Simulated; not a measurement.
System: Sc$_{8}$H (slab).

```
CELL_PARAMETERS angstrom
6.63895 0.00000 0.00000
0.00000 5.16262 0.00000
0.00000 0.00000 19.11329
ATOMIC_POSITIONS crystal
Sc 0.00000 0.75000 0.20928
Sc 0.50000 0.75000 0.20928
Sc 0.25000 0.25000 0.25941
Sc 0.75000 0.25000 0.25941
Sc 0.25000 0.75000 0.34529
Sc 0.75000 0.75000 0.34529
Sc 0.00000 0.25000 0.39832
Sc 0.50000 0.25000 0.39832
H 0.25000 0.37500 0.44734
```

Relaxed with some atoms or directions held in place (force components of up to 0.5 eV/Å remain); computed without spin polarisation.

All numbers below come from DFT PBE, scalar-relativistic, plane waves, PAW.

What can the converged valence pseudo-density and electron localisation function tell about the bonding?

Sc–H (2.01 Å): ρ is about 0.42 e/Å³ halfway; the ELF climbs to about 1 towards the hydrogen.

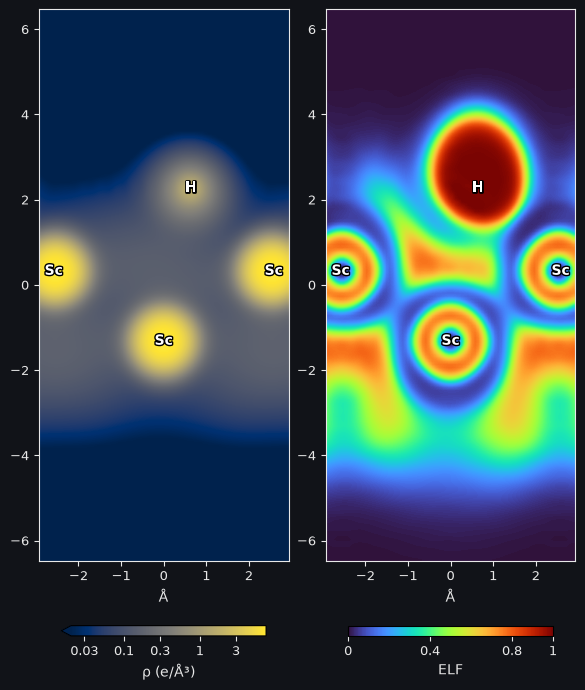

Computed valence pseudo-density and electron localisation function on the (100) plane of the calculation cell, a cut from vacuum to vacuum, in this order. 

Time and hardware: the PBE relaxation behind this (9 atoms in its input) took 24 s (wall time) on 4 threads of Intel Xeon Platinum 8175M (Skylake/Cascade Lake), with a peak memory of 1.3 GiB. The host was shared with other jobs. The program was a development build.
